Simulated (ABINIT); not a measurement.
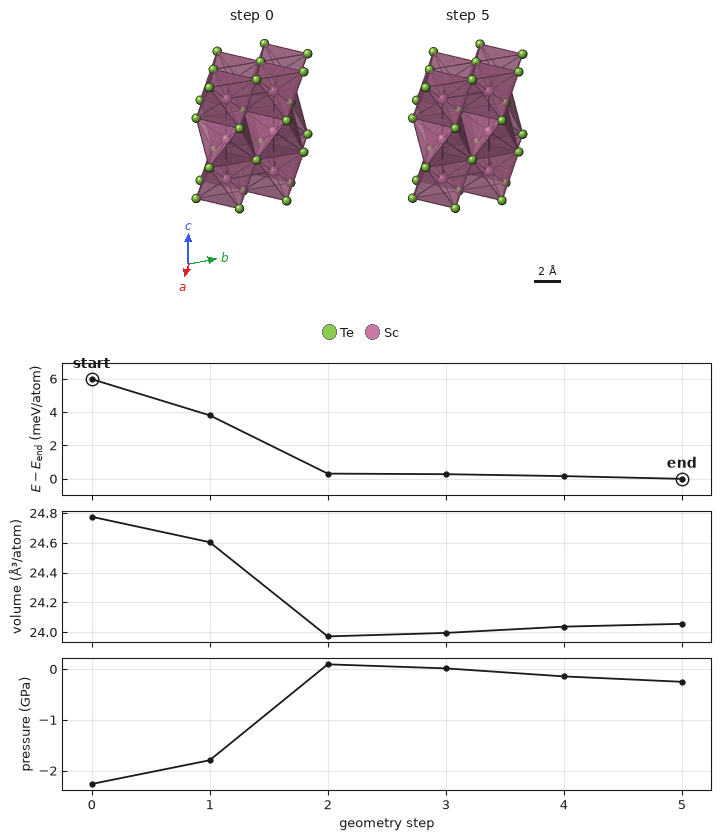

First and last geometry of a relaxation of a crystal of ScTe (set up in P6_3/mmc), with the history of the run. Style: polyhedral. Shown: the cell of the calculation, from a free direction.

The run lets cell and atoms move.

Theory: Kohn-Sham DFT of a periodic cell, LDA, PseudoDojo NC SR LDA v0.4.1 standard (ABINIT 10.8.3).

Input file:
```
# Pseudopotentials
pp_dirpath "./"
pseudos "Te.upf, Sc.upf"

# Structure
acell 3*1.0 Angstrom
rprim
     4.1220000000     0.0000000000     0.0000000000
    -2.0610000000     3.5697567144     0.0000000000
     0.0000000000     0.0000000000     6.7350000000
ntypat 2
znucl 52 21
natom 4
typat 1 1 2 2
chkprim 0
chksymtnons 0
tolsym 1.0e-6
xred
            2/3            1/3            3/4
            1/3            2/3            1/4
            0.0            0.0            1/2
            0.0            0.0            0.0

# Plane-wave basis
ecut 40.0
ecutsm 0.5

# k points
kptopt 1
ngkpt 6 6 3
nshiftk 1
shiftk 0.0 0.0 0.0

# Exchange and correlation
ixc 7

# Bands and occupations
nband 33
occopt 3
tsmear 0.00183747

# SCF cycle
nstep 80
tolvrs 1.0e-12

# Output
iomode 3
prteig 0
prtebands 0
prtwf 0
prtden 0

# Relaxation
ionmov 2
optcell 2
ntime 50
tolmxf 2.0e-5
dilatmx 1.08
```

Command:
```bash
abinit run.abi > log 2>&1
```

What do the curves and the structures tell?

Answer. The run was cut off at its time limit before the relaxation converged, so the last structure is only a point on the way. The atoms keep their places relative to the cell (all moves are under 0.005 Å). The volume changes by −2.9 %, with a = b 4.122 → 4.068 Å (−1.3 %), c 6.735 → 6.715 Å (−0.3 %). Some distances before and after: Sc–Te 2.915 → 2.887 Å, Sc–Sc 3.368 → 3.358 Å. The space group stays P6_3/mmc (No. 194). Over 5 geometry steps the energy falls by 6.0 meV per atom. All forces vanish by symmetry, so only the cell relaxes. The pressure goes from −2.26 to −0.25 GPa. The run took 25 min on 1 thread of Arm Neoverse V1, with other jobs on the host, peak memory 0.17 GiB.

```csv
step,"E − E(0), meV/atom","pressure, GPa","volume, Å³/atom"
0,0.00,-2.26,24.776
1,-2.17,-1.79,24.605
2,-5.66,0.09,23.972
3,-5.70,0.01,23.995
4,-5.81,-0.14,24.037
5,-5.98,-0.25,24.056
```
